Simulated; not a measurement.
Structure data:

```cif
data_structure
_symmetry_space_group_name_H-M 'P 1'
_symmetry_Int_Tables_number 1
_cell_length_a 4.9219
_cell_length_b 4.9219
_cell_length_c 4.9219
_cell_angle_alpha 90.000
_cell_angle_beta 90.000
_cell_angle_gamma 90.000
_cell_volume 119.23
loop_
_atom_site_label
_atom_site_type_symbol
_atom_site_fract_x
_atom_site_fract_y
_atom_site_fract_z
_atom_site_occupancy
Hg1 Hg 0.00000 0.00000 0.00000 1
O1 O 0.50000 0.00000 0.00000 1
Hg2 Hg 0.00000 0.50000 0.50000 1
O2 O 0.50000 0.50000 0.50000 1
Hg3 Hg 0.50000 0.00000 0.50000 1
O3 O 0.00000 0.00000 0.50000 1
Hg4 Hg 0.50000 0.50000 0.00000 1
O4 O 0.00000 0.50000 0.00000 1
```

Q: Work out the structure from the coordinates.

A: It has the composition HgO. The symmetry is that of Fm-3m (No. 225), on a face-centred cubic lattice. This arrangement goes by the name rock salt (NaCl type). There are 8 atoms in the cell: 4 Hg, 4 O. The neighbours of Hg are six O in an octahedral arrangement at 2.46 Å. O is coordinated by six Hg in an octahedral arrangement at 2.46 Å. The bonds build a three-dimensional framework.

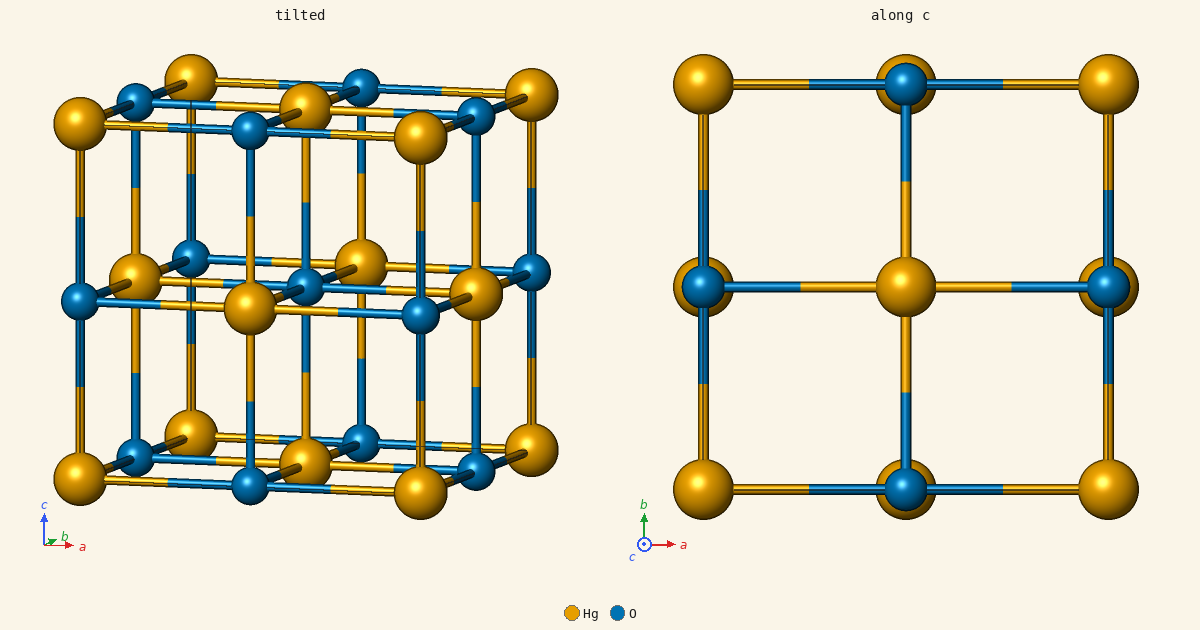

We look at a ball-and-stick model of the crystal slightly off an axis and along the c axis. The parallelepiped is the conventional unit cell. Colours: mercury orange, oxygen blue.

The model was built from a structure listed in the Materials Project, with elements exchanged, so it need not be a known form of the compound. The cell was then strained or its atoms displaced on purpose. An electronic-structure calculation with the program was run on it.

At this level of theory the cell isn't at rest (stretched, at -6 GPa), so its distances can differ from those at equilibrium, the more so the softer the solid.

The PBEsol single point behind this (2 atoms in its input) took 6.3 s (wall time) on one thread (processor not recorded). The command was `dft run input.yaml --threads 1 --pin off --max-ram 1331MiB --backend cpu --events-out ev --progress --plain --runs-dir out`. The program was a development build.
